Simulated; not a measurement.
Given this structure:

```xyz
8
Lattice="4.4419 0.0000 0.0000 0.0000 4.4419 0.0000 0.0000 0.0000 4.4238" Properties=species:S:1:pos:R:3 pbc="T T T"
Al    0.0000    2.0709    2.2119
Ga    0.0000    0.0817    0.0000
N     3.3990    3.2725    3.2660
N     1.0429    3.2725    1.1579
Al    2.2209    4.2919    2.2119
Ga    2.2209    2.3027    0.0000
N     1.1781    1.0515    3.2660
N     3.2638    1.0515    1.1579
```

Give a crystallographic description of this input.

The structure is one of AlGaN2. Space group C2 (No. 5), lattice base-centred monoclinic. With Z = 2, the cell contains 2 Al, 2 Ga, 4 N. The Al atoms are each bonded to four N in a distorted tetrahedral arrangement at 1.88 to 1.91 Å. Ga bonds to four N in a distorted tetrahedral arrangement at 1.92 to 2.00 Å. Each N is bonded to two Al and two Ga in a distorted tetrahedral arrangement (1.88 to 1.91 Å to Al, 1.92 to 2.00 Å to Ga). The bonds build a three-dimensional framework.

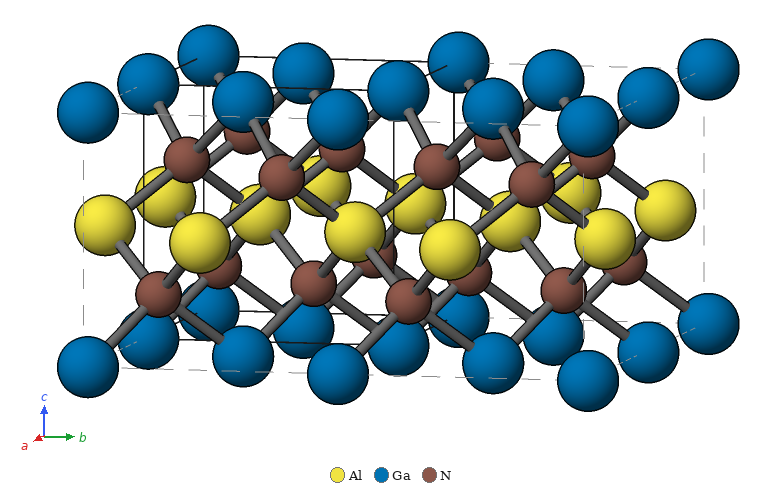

An orthographic ball-and-stick view of the structure, slightly off an axis. The drawing covers 2×2×1 cells, and the solid lines enclose one conventional unit cell. Colours: aluminium yellow, gallium blue, nitrogen brown.

It goes back to a structure listed in the Materials Project. The cell was then strained or its atoms displaced on purpose. It was run through an electronic-structure code as a DFT input.

At this level of theory the run's own cell isn't at rest (stretched, at -5 GPa and force components up to 1.0 eV/Å), so its distances can differ from those at equilibrium, the more so the softer the solid.

Timing: the LDA single point behind this (4 atoms in its input) took 3.4 s of wall time on 2 threads of Arm Neoverse V2, with a peak memory of 0.37 GiB. Command: `dft run input.yaml --threads 2 --pin off --max-ram 5120MiB --backend cpu --events-out ev --progress --plain --runs-dir out`. The host was shared with other jobs. The program was a development build.
